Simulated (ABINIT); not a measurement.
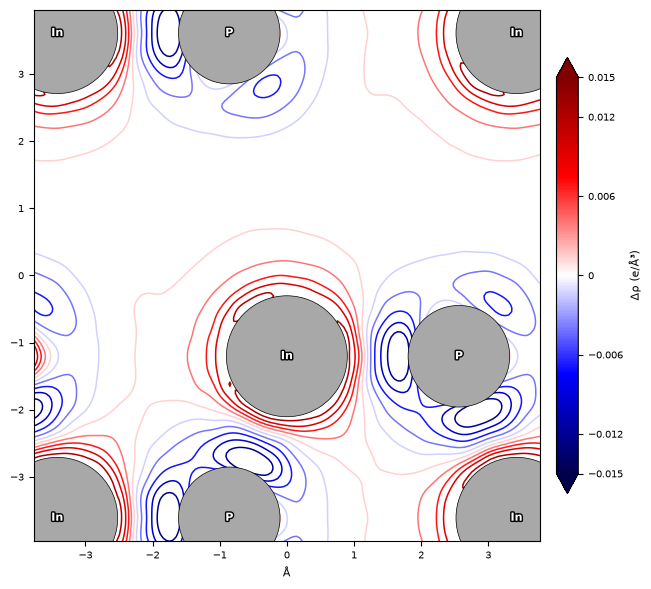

InP. Difference of the valence pseudo-densities of two functionals at the same geometry, on the (110) plane of the calculation cell: one of PBEsol and r2SCAN less the other.

Space group P6₃mc; a cell that goes back to a database of computed crystals (as listed there, or changed since), not necessarily the ambient phase.

Both computed with ABINIT (plane waves, PAW), on the same k-point mesh. Grey discs cover the atomic cores.

```
In P
1.0
     4.16811    0.00000    0.00000
    -2.08406    3.60969    0.00000
     0.00000    0.00000    6.83999
In P
2 2
Direct
  0.33333 0.66667 0.00020
  0.66667 0.33333 0.50020
  0.33333 0.66667 0.37480
  0.66667 0.33333 0.87480
```

> Which was subtracted from which, and what does the map show?

It is PBEsol less r2SCAN. Against r2SCAN, PBEsol gives more density around In (+0.010 e/Å³ on average at 1.1 Å from the nucleus), less density around P (−0.008 e/Å³ on average at 0.9 Å from the nucleus) and a change of −0.005 e/Å³ at the midpoint of In–P.

Wall times with 4 atoms in the input: PBEsol band structure, 2.5 min; r2SCAN band structure, 8.9 min. They ran on one thread of Arm Neoverse V2. Launch command: `abinit run.abi > log 2>&1`. The times give a sense of scale, and aren't a controlled comparison. The hosts were shared with other jobs, which can slow a run.
